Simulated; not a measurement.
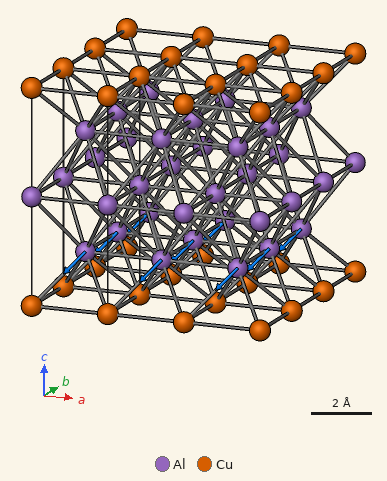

A scan of crystalline Al₃Cu (P4/mmm): Al2 (one in each cell of 4 atoms) is moved towards the nearest copy of atom 4 (Cu) at 2.589 Å, all else fixed. The picture shows the reference cell. The blue arrows give the direction of positive displacement. A ball-and-stick model of the cell of the calculation, repeated 3 × 3 × 1 with one cell outlined, seen slightly off an axis.

The calculation used an electronic-structure code, DFT r2SCAN, scalar-relativistic, plane waves, PAW. Settings: plane-wave cutoff 500 eV; k-point mesh 18 × 18 × 6; occupations gaussian; smearing width 0.15 eV; no spin polarisation. Energies (free energies at the smearing named) are counted from the relaxed crystal.

Input file:
```yaml
crystal:
  lattice:
    - [2.7737808638, 0.0, 0.0]
    - [0.0, 2.7737808638, 0.0]
    - [0.0, 0.0, 7.5918631133]
  atoms:
    - { symbol: Al, position: [0.0, 0.0, 0.5] }
    - { symbol: Al, position: [0.5, 0.5, 0.2226430006] }
    - { symbol: Al, position: [0.5, 0.5, 0.7773569994] }
    - { symbol: Cu, position: [0.0, 0.0, 0.0] }
basis:
  ecutwfc: 500
kpoints:
  mp_grid: { grid: [18, 18, 6] }
hamiltonian:
  xc: r2scan
scf:
  occupations: { method: gaussian, width: 0.15 }
output:
  forces: true
  stress: true
  eigenvalues: true
```

Launched with:
```bash
dft run input.yaml --threads 1 --pin off --max-ram 2560MiB --backend cpu --events-out ev --progress --plain --runs-dir out
```

### Give the energy at each point (the displacement: −0.30, −0.18, 0.00, 0.12, 0.24 Å).

| displacement (Å) | ΔE (meV/cell) |
| --- | --- |
| −0.30 | 181.7 |
| −0.18 | 62.3 |
| 0.00 | 0.0 |
| 0.12 | 35.9 |
| 0.24 | 147.5 |

The lowest computed point lies at the displacement 0.00 Å (0.0 meV/cell). At the ends of the scan the energy is 181.7 meV/cell (−0.30 Å) and 147.5 meV/cell (0.24 Å). A fit over the points gives a curvature at zero of about 4.6 eV/Å². At the highest point the shortest interatomic distance is 2.56 Å, against 2.59 Å in the reference. The distortion takes the space group from P4/mmm to Cm.

The computed profile:

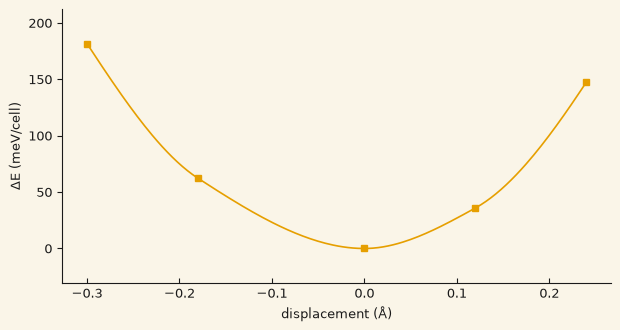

Time and hardware: 4 of the runs behind this (r2SCAN single point; inputs of 4 atoms) took 34 to 45 s of wall time each, on one thread of AMD EPYC 9R45 (Zen 5). The hosts were shared, and the program was a development build.
